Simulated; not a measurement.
**Two runs on GaP**

System: GaP (2 atoms in the cell).
Method of run A: DFT, PBE, plane waves, PAW, no spin polarisation.

The structure derives from an entry of the Crystallography Open Database. Text and figures count atoms from 1; the logs count them from 0 in places.

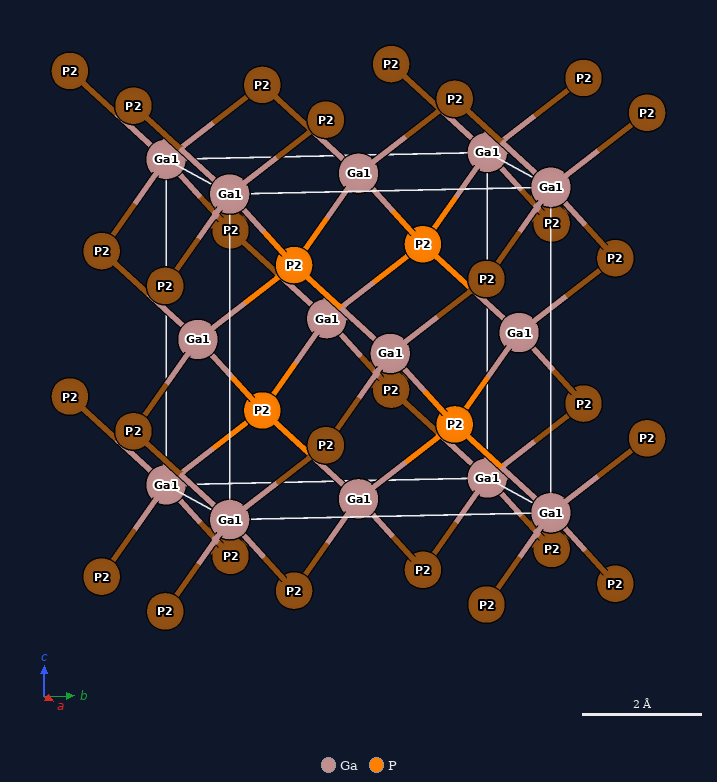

**Figure 1.** The input geometry (ball-and-stick view of the cell 4 times as large as that of the calculation, set on its symmetry axes, seen slightly off an axis; neighbours outside the cell are drawn fainter; atoms are numbered from 1 in the order of the input). An atom can appear more than once, as a periodic image. Near neighbours in the periodic cell (some may lie outside the picture): Ga has 4 P at 2.38 Å; P has 4 Ga at 2.38 Å.

The input, run A:
```yaml
crystal:
  lattice:
    - [0.0, 2.7530800596, 2.7530800596]
    - [2.7530800596, 0.0, 2.7530800596]
    - [2.7530800596, 2.7530800596, 0.0]
  atoms:
    - { symbol: Ga, position: [0.0, 0.0, 0.0] }
    - { symbol: P, position: [0.75, 0.75, 0.75] }
basis:
  ecutwfc: 420
  ecutrho_ratio: 4
kpoints:
  mp_grid: { grid: [10, 10, 10] }
hamiltonian:
  xc: pbe
scf:
  occupations: { method: gaussian, width: 0.05 }
output:
  forces: true
  stress: true
```

Command:
```bash
dft run input.yaml --threads 2 --pin off --max-ram 2662MiB --backend cpu --events-out ev --progress --plain --runs-dir out
```

Hardware: 2 threads of Arm Neoverse V2, 24 GiB of memory available, shared host.

Output, shortened to warnings, some set-up lines, iterations and results (run A):
```
Basis set: ecut = 420 eV, 869 PW (Γ), exchange–correlation on 54×54×54 points (8 copies of the dense FFT grid, shifted against one another)
Symmetry: 24 space group operations
k-points: 47 of 1000 (time reversal used)
Initial density: superposition of atomic densities (neutral atoms: chi_scale 0, normalization atom), corrected by the library's trained network
[...]
SCF iter   1: F=—  HF=-4539.560347 eV  |F-HF|=—  |Δ(HF+E_count)|=         —  Δρ=1.60e-3  dr2=1.54e-3  ethr=1.77e-3  ⟨swp⟩=6.2  Hψ=4000  notcnv=0
SCF iter   2: F=—  HF=-4539.559521 eV  |F-HF|=—  |Δ(HF+E_count)|=   8.26e-4  Δρ=1.19e-3  dr2=4.34e-4  ethr=8.58e-6  ⟨swp⟩=2.2  Hψ=1513  notcnv=0
SCF iter   3: F=—  HF=-4539.559357 eV  |F-HF|=—  |Δ(HF+E_count)|=   1.64e-4  Δρ=3.56e-4  dr2=5.10e-5  ethr=2.41e-6  ⟨swp⟩=2.0  Hψ=1009  notcnv=0
SCF iter   4: F=—  HF=-4539.559406 eV  |F-HF|=—  |Δ(HF+E_count)|=   4.99e-5  Δρ=1.04e-4  dr2=3.77e-6  ethr=2.83e-7  ⟨swp⟩=2.3  Hψ=885  notcnv=0
SCF iter   5: F=—  HF=-4539.559411 eV  |F-HF|=—  |Δ(HF+E_count)|=   4.39e-6  Δρ=2.78e-5  dr2=3.26e-7  ethr=2.09e-8  ⟨swp⟩=2.0  Hψ=1032  notcnv=0
SCF iter   6: F=-4539.559411 eV  HF=-4539.559411 eV  |F-HF|=1.13e-8  |Δ(HF+E_count)|=   3.73e-7  Δρ=1.04e-5  dr2=2.58e-8  ethr=5.56e-10  ⟨swp⟩=5.0  Hψ=2201  notcnv=0
SCF 1 converged in 6 iterations: F = -4539.559411 eV  dr2 = 2.58e-8
SCF converged after 6 iterations
Free energy (F): -4539.559411 eV
Harris-Foulkes:  -4539.559411 eV  (|F-HF|=1.13e-8)
Internal energy: -4539.559411 eV  (E = F + TS)
E sigma→0 (E₀):  -4539.559411 eV
Fermi energy:    7.495059 eV
--- Per-component energies (eV) ---
  E_band       = -63.790452
  E_kinetic    = 185.363517
  E_local      = -2220.812640  (includes V_loc(G=0)·N_el)
  E_nonlocal   = 458.820163
  E_hartree    = 1025.293669
  E_xc         = -130.304034
  E_vxc        = -118.400005  (∫ρ·V_xc dr)
  E_paw        = -2558.544191  (= ΣΔE_a)
  E_vpaw       = -419.341714  (= ΣTr[D̂ρ^β])
  E_aug_tail   = -0.000085  (compensation charges beyond the density's cutoff)
  E_ewald      = -1299.375810
  E_smearing   = -0.000000  (= −TS)
  E_closure    = 0.000000  (closes the sum)
  Σ components = -4539.559411   (vs F -4539.559411, Δ=0.00e0)
--- Forces (eV/Å), atoms counted from 1 ---
  atom   1  Ga    -0.00000000    -0.00000000     0.00000000
  atom   2  P      0.00000000    -0.00000000    -0.00000000
  max |Σ_I F_I| component: 9.25e-17 eV/Å
--- Stress (GPa, compression-positive) ---
        0.000048      -0.000000      -0.000000
       -0.000000       0.000048       0.000000
        0.000000       0.000000       0.000048
  P = ⅓ Tr σ = 0.0000 GPa (0.000 kbar)
```

The input of run B differs as follows (lines with − go, lines with + come):
```diff
+  mixing: { algorithm: broyden, beta: 1.0, ndim: 1, preconditioner: none }
+  max_iter: 80
```

Predict how the results change.

Both reach the same energy, so the change doesn't alter the result. The SCF takes 9 iterations against 6.

Output, shortened to warnings, some set-up lines, iterations and results (run B):
```
Basis set: ecut = 420 eV, 869 PW (Γ), exchange–correlation on 54×54×54 points (8 copies of the dense FFT grid, shifted against one another)
Symmetry: 24 space group operations
k-points: 47 of 1000 (time reversal used)
Initial density: superposition of atomic densities (neutral atoms: chi_scale 0, normalization atom), corrected by the library's trained network
[...]
SCF iter   1: F=—  HF=-4539.560346 eV  |F-HF|=—  |Δ(HF+E_count)|=         —  Δρ=1.60e-3  dr2=1.54e-3  ethr=1.77e-3  ⟨swp⟩=6.2  Hψ=4000  notcnv=0
SCF iter   2: F=—  HF=-4539.560767 eV  |F-HF|=—  |Δ(HF+E_count)|=   4.21e-4  Δρ=2.35e-3  dr2=2.50e-3  ethr=8.58e-6  ⟨swp⟩=2.6  Hψ=1639  notcnv=0  κ⁻¹=1.0e0(r=1)
SCF iter   3: F=—  HF=-4539.559462 eV  |F-HF|=—  |Δ(HF+E_count)|=   1.31e-3  Δρ=3.46e-4  dr2=6.30e-5  ethr=8.58e-6  ⟨swp⟩=2.0  Hψ=1218  notcnv=0  κ⁻¹=1.0e0(r=1)
SCF iter   4: F=—  HF=-4539.559429 eV  |F-HF|=—  |Δ(HF+E_count)|=   3.32e-5  Δρ=2.52e-4  dr2=1.79e-5  ethr=3.50e-7  ⟨swp⟩=2.1  Hψ=1047  notcnv=0  κ⁻¹=1.0e0(r=1)
SCF iter   5: F=—  HF=-4539.559412 eV  |F-HF|=—  |Δ(HF+E_count)|=   1.69e-5  Δρ=6.78e-5  dr2=1.45e-6  ethr=9.92e-8  ⟨swp⟩=2.0  Hψ=1038  notcnv=0  κ⁻¹=1.0e0(r=1)
SCF iter   6: F=—  HF=-4539.559412 eV  |F-HF|=—  |Δ(HF+E_count)|=   4.94e-7  Δρ=4.12e-5  dr2=1.34e-6  ethr=8.04e-9  ⟨swp⟩=2.2  Hψ=1048  notcnv=0  κ⁻¹=1.0e0(r=1)
SCF iter   7: F=—  HF=-4539.559412 eV  |F-HF|=—  |Δ(HF+E_count)|=   1.38e-7  Δρ=4.65e-5  dr2=6.62e-7  ethr=7.42e-9  ⟨swp⟩=2.0  Hψ=1041  notcnv=0  κ⁻¹=1.0e0(r=1)
SCF iter   8: F=—  HF=-4539.559412 eV  |F-HF|=—  |Δ(HF+E_count)|=   2.24e-7  Δρ=3.98e-5  dr2=3.51e-7  ethr=3.68e-9  ⟨swp⟩=2.0  Hψ=1048  notcnv=0  κ⁻¹=1.0e0(r=1)
SCF iter   9: F=-4539.559411 eV  HF=-4539.559411 eV  |F-HF|=4.14e-8  |Δ(HF+E_count)|=   3.78e-7  Δρ=9.24e-6  dr2=4.84e-8  ethr=5.56e-10  ⟨swp⟩=3.1  Hψ=2582  notcnv=0
SCF 1 converged in 9 iterations: F = -4539.559411 eV  dr2 = 4.84e-8
SCF converged after 9 iterations
Stability not checked: this state was not tested for a lower state beside it, because the mixer in use, unlike msr1, does not test its closes by its own steps (another_mixer; see scf.mixing.algorithm and scf.lower_state_search)
Free energy (F): -4539.559411 eV
Harris-Foulkes:  -4539.559411 eV  (|F-HF|=4.14e-8)
Internal energy: -4539.559411 eV  (E = F + TS)
E sigma→0 (E₀):  -4539.559411 eV
Fermi energy:    7.495165 eV
--- Per-component energies (eV) ---
  E_band       = -63.786484
  E_kinetic    = 185.362968
  E_local      = -2220.807416  (includes V_loc(G=0)·N_el)
  E_nonlocal   = 458.819753
  E_hartree    = 1025.290118
  E_xc         = -130.303989
  E_vxc        = -118.399987  (∫ρ·V_xc dr)
  E_paw        = -2558.544950  (= ΣΔE_a)
  E_vpaw       = -419.342535  (= ΣTr[D̂ρ^β])
  E_aug_tail   = -0.000085  (compensation charges beyond the density's cutoff)
  E_ewald      = -1299.375810
  E_smearing   = -0.000000  (= −TS)
  E_closure    = 0.000000  (closes the sum)
  Σ components = -4539.559411   (vs F -4539.559411, Δ=0.00e0)
--- Forces (eV/Å), atoms counted from 1 ---
  atom   1  Ga    -0.00000000     0.00000000    -0.00000000
  atom   2  P      0.00000000     0.00000000    -0.00000000
  max |Σ_I F_I| component: 1.11e-16 eV/Å
--- Stress (GPa, compression-positive) ---
        0.000498       0.000000      -0.000000
        0.000000       0.000498       0.000000
       -0.000000       0.000000       0.000498
  P = ⅓ Tr σ = 0.0005 GPa (0.005 kbar)
```

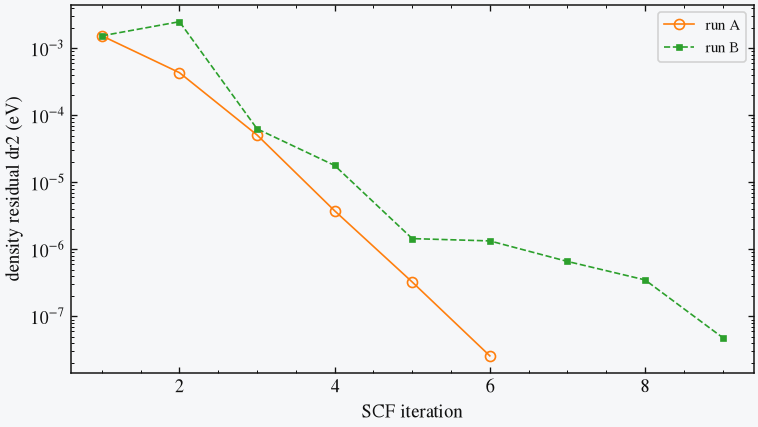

**Figure 2.** Convergence of the two runs: density residual dr2 against the SCF iteration. Run A takes 6 iterations in all, and run B takes 9.

The two runs side by side:

| quantity | run A | run B |
| --- | --- | --- |
| outcome | converged | converged |
| free energy per atom (eV) | −2269.7797 | −2269.7797 |
| pressure (GPa) | 0.00 | 0.00 |
| largest force (eV/Å) | 0.000 | 0.000 |
| SCF iterations | 6 | 9 |
| irreducible k-points | 47 | 47 |
| plane waves at Γ | 869 | 869 |
| wall time (shared host) | 1.4 s | 1.7 s |

For run B: The input was spoiled on purpose: mixing far too strong (`scf.mixing`). It hardly changed the energy here: the run converged to that of the sound run within 1 meV per atom.
